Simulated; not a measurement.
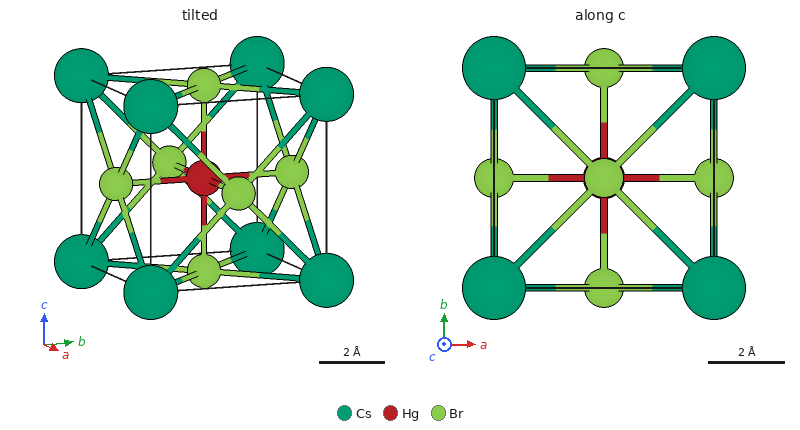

This ball-and-stick model is shown slightly off an axis and along the c axis. The conventional unit cell is drawn as a box. Cell: a = 5.86 Å, b = 5.86 Å, c = 5.86 Å, α = 90.00°, β = 90.00°, γ = 90.00°.

What is drawn is a structure as deposited in the Crystallography Open Database, scaled to 105.0 % of the listed volume; it hasn't been relaxed. It went into a calculation with the program.

> In words:

Formula: CsHgBr3. The space group is Pm-3m (No. 221); the lattice is primitive cubic. It belongs to the family called cubic perovskite. One cell contains 1 Cs, 1 Hg, 3 Br, 5 atoms in all. Cs is linked to twelve Br in a cuboctahedral arrangement at about 4.1 Å. Around each Hg lie six Br in an octahedral arrangement at about 2.9 Å. Br is surrounded by four Cs and two Hg in a distorted octahedral arrangement (about 4.1 Å to Cs, 2.9 Å to Hg). The bonds build a three-dimensional framework.

Level of theory and settings: DFT, PAW plane waves, PBE, spin-orbit, a plane-wave cutoff of 420 eV, the zone sampled with 6×6×6 points, Fermi-Dirac smearing of 0.1 eV, no moments seeded, so the run stays non-magnetic, spinor wavefunctions.

> What is the band gap, if any?

No gap: in this calculation bands cross the Fermi level.

> State the Bader charges by element.

Cs +0.89 e; Hg +0.62 e; Br -0.50 e.

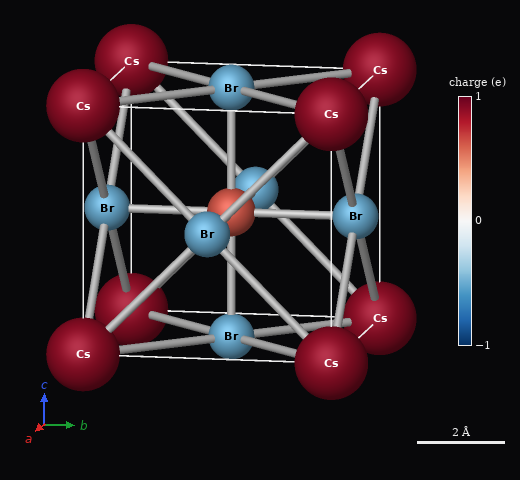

The atoms coloured by those charges. The run's cell of 5 atoms is drawn.

> Is the structure in equilibrium?

No. All forces vanish to within 0.01 eV/Å. The pressure is -1.8 GPa, so the cell would contract.

Run time: the run behind this (5 atoms in its input) took 33 s of wall time on 2 threads (processor not recorded). The program was a development build.
